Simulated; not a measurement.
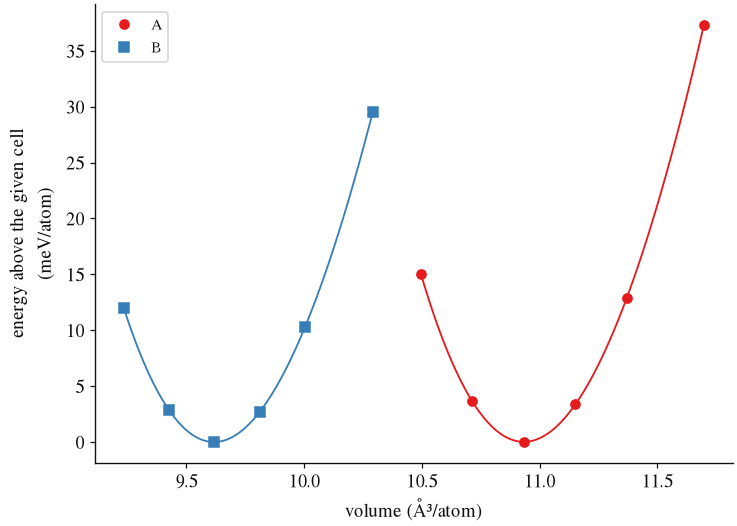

The figure compares two calculations of the energy against volume, each curve from its own zero. The first is for CrO₂, space group P4_2/mnm (No. 136).

The cell holds 6 atoms.

How it was computed, with an electronic-structure code: plane-wave density functional theory, PAW datasets, Gaussian smearing 0.05 eV: equation of state, the given cell scaled in volume with shape and atoms relaxed at each volume (as far as symmetry leaves them free); third-order Birch-Murnaghan fit. Level: PBE, spin-orbit.

PAW set soft_2; spin axis z; wave cutoff 420 eV; k mesh 6×6×10; symmetry use detected.

In the second, Cr is replaced by Ir on all its sites, which gives IrO₂ in the same structure.

Which of A and B is the second calculation, and what did the change do?

A. The equilibrium volume rises from 9.62 to 10.93 Å³/atom (+14 %) and the bulk modulus rises from 231 to 254 GPa (+10 %).

For CrO₂, limits of the calculation: stress loosely converged.

For IrO₂, limits of the calculation: in some of the runs the starting moments died away; stress loosely converged.

V0 and the bulk modulus come from third-order Birch–Murnaghan fits.

Time and hardware: 12 of the runs behind this (inputs of 6 atoms) took 72 s to 2.1 min of wall time each (median 92 s), on 4 threads of Arm Neoverse V1 or Arm Neoverse V2. The hosts were shared, so the times are rough. The program was a development build.
